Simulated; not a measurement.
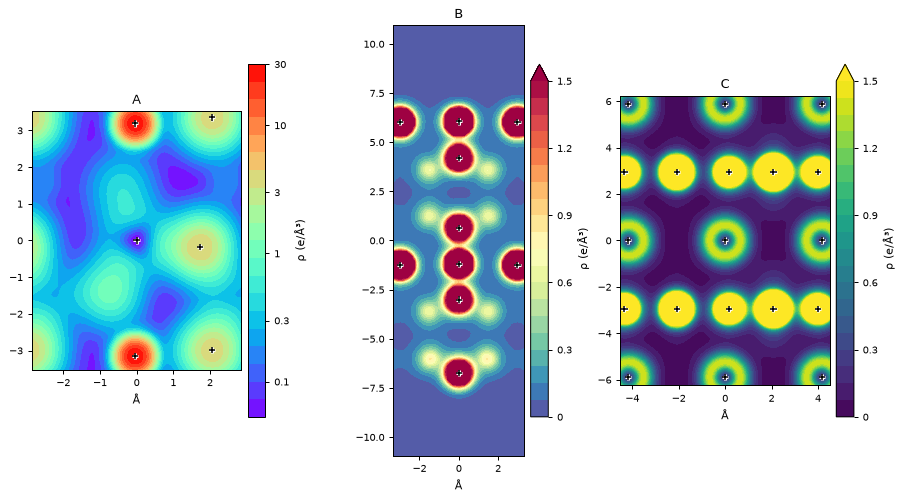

The valence pseudo-density of 3 systems, each on a plane through atoms (crosses mark nuclei in the plane).

These are results of DFT PBEsol, scalar-relativistic, plane waves, PAW, not measurements.

System 1: Cu$_{2}$O (slab), the (100) plane of the calculation cell, a cut from vacuum to vacuum. Computed without spin polarisation.

```cif
data_structure
_symmetry_space_group_name_H-M 'P 1'
_symmetry_Int_Tables_number 1
_cell_length_a 5.9713
_cell_length_b 5.9713
_cell_length_c 28.4078
_cell_angle_alpha 90.000
_cell_angle_beta 90.000
_cell_angle_gamma 120.000
_cell_volume 877.22
loop_
_atom_site_label
_atom_site_type_symbol
_atom_site_fract_x
_atom_site_fract_y
_atom_site_fract_z
_atom_site_occupancy
O1 O 0.33333 0.66667 0.26274 1
Cu1 Cu 0.00000 0.00000 0.28676 1
Cu2 Cu 0.49351 0.50649 0.28788 1
Cu3 Cu 0.01298 0.50649 0.28788 1
Cu4 Cu 0.49351 0.98702 0.28788 1
O2 O 0.66667 0.33333 0.30370 1
O3 O 0.00000 0.00000 0.35230 1
Cu5 Cu 0.66667 0.33333 0.36869 1
Cu6 Cu 0.16653 0.83347 0.37323 1
Cu7 Cu 0.66694 0.83347 0.37323 1
Cu8 Cu 0.16653 0.33306 0.37323 1
O4 O 0.33333 0.66667 0.39423 1
O5 O 0.66667 0.33333 0.43352 1
Cu9 Cu 0.33333 0.66667 0.45845 1
Cu10 Cu 0.83273 0.16727 0.45601 1
Cu11 Cu 0.33455 0.16727 0.45601 1
Cu12 Cu 0.83273 0.66545 0.45601 1
O6 O 0.00000 0.00000 0.47737 1
O7 O 0.33333 0.66667 0.52263 1
Cu13 Cu 0.00000 0.00000 0.54155 1
Cu14 Cu 0.50061 0.49939 0.54399 1
Cu15 Cu 0.99878 0.49939 0.54399 1
Cu16 Cu 0.50061 0.00122 0.54399 1
O8 O 0.66667 0.33333 0.56648 1
O9 O 0.00000 0.00000 0.60577 1
Cu17 Cu 0.66667 0.33333 0.63131 1
Cu18 Cu 0.16680 0.83320 0.62677 1
Cu19 Cu 0.66639 0.83320 0.62677 1
Cu20 Cu 0.16680 0.33361 0.62677 1
O10 O 0.33333 0.66667 0.64770 1
O11 O 0.66667 0.33333 0.69630 1
Cu21 Cu 0.33333 0.66667 0.71324 1
Cu22 Cu 0.83982 0.16018 0.71212 1
Cu23 Cu 0.32035 0.16018 0.71212 1
Cu24 Cu 0.83982 0.67965 0.71212 1
O12 O 0.00000 0.00000 0.73726 1
```

System 2: Ba$_{2}$CaMoO$_{6}$, the (011) plane of the conventional cell. Space group Fm-3m; computed without spin polarisation.

```
CELL_PARAMETERS angstrom
8.33565 0.00000 0.00000
0.00000 8.33565 0.00000
0.00000 0.00000 8.33565
ATOMIC_POSITIONS crystal
Ba 0.25000 0.25000 0.25000
Ba 0.75000 0.75000 0.25000
Ba 0.75000 0.25000 0.75000
Ba 0.25000 0.75000 0.75000
Ba 0.75000 0.25000 0.25000
Ba 0.25000 0.75000 0.25000
Ba 0.25000 0.25000 0.75000
Ba 0.75000 0.75000 0.75000
Ca 0.00000 0.00000 0.00000
Ca 0.50000 0.50000 0.00000
Ca 0.50000 0.00000 0.50000
Ca 0.00000 0.50000 0.50000
Mo 0.50000 0.00000 0.00000
Mo 0.00000 0.50000 0.00000
Mo 0.00000 0.00000 0.50000
Mo 0.50000 0.50000 0.50000
O 0.27020 0.00000 0.00000
O 0.77020 0.50000 0.00000
O 0.77020 0.00000 0.50000
O 0.27020 0.50000 0.50000
O 0.00000 0.27020 0.00000
O 0.50000 0.77020 0.00000
O 0.50000 0.27020 0.50000
O 0.00000 0.77020 0.50000
O 0.72980 0.00000 0.00000
O 0.22980 0.50000 0.00000
O 0.22980 0.00000 0.50000
O 0.72980 0.50000 0.50000
O 0.50000 0.22980 0.00000
O 0.00000 0.72980 0.00000
O 0.00000 0.22980 0.50000
O 0.50000 0.72980 0.50000
O 0.00000 0.00000 0.27020
O 0.50000 0.50000 0.27020
O 0.50000 0.00000 0.77020
O 0.00000 0.50000 0.77020
O 0.50000 0.00000 0.22980
O 0.00000 0.50000 0.22980
O 0.00000 0.00000 0.72980
O 0.50000 0.50000 0.72980
```

System 3: MgZnSi$_{2}$N$_{4}$, the (100) plane of the conventional cell. Space group P2₁; a generated structure, not necessarily the stable one.

```
Zn Mg Si N
1.0
    -5.25080   -0.00176    0.00000
     0.00000    0.00000    5.01843
     0.00216    6.34533    0.00000
Zn Mg Si N
2 2 4 8
Direct
  0.91630 0.99627 0.62205
  0.08370 0.49627 0.37795
  0.58502 0.49184 0.12702
  0.41498 0.99184 0.87298
  0.92696 0.99875 0.12661
  0.07304 0.49875 0.87339
  0.57145 0.49907 0.62427
  0.42855 0.99907 0.37573
  0.95291 0.34538 0.09942
  0.04709 0.84538 0.90058
  0.55898 0.84514 0.59510
  0.44102 0.34514 0.40490
  0.89247 0.40092 0.65157
  0.10753 0.90092 0.34843
  0.60641 0.91064 0.15330
  0.39359 0.41064 0.84670
```

**Match each panel to its system.**

Panel A is system 3, MgZnSi$_{2}$N$_{4}$: the plane holds Mg, Si and N. Si–N (1.75 Å): ρ is about 1.1 e/Å³ halfway. Panel B is system 1, Cu$_{2}$O: the plane holds O and Cu. Cu–O (1.82 Å): ρ is about 0.92 e/Å³ halfway. Panel C is system 2, Ba$_{2}$CaMoO$_{6}$: the plane holds Ba, Ca, Mo and O. Mo–O (1.92 Å): ρ at the midpoint is about 1.1 e/Å³.

Run times: 3 timed runs behind this (inputs of 10 to 36 atoms) took 19 s to 5.7 min of wall time each, on 4 threads of Arm Neoverse V2 or virtual AMD Turin (Zen 5). Of these: PBEsol single point (10 atoms), 30 s; PBEsol relaxation (36 atoms), 5.7 min. Launch command: `dft run input.yaml --threads 4 --pin off --max-ram 10240MiB --backend cpu --events-out ev --progress --plain --runs-dir out`. This isn't a like-for-like benchmark. The hosts were shared with other jobs. The program was a development build.
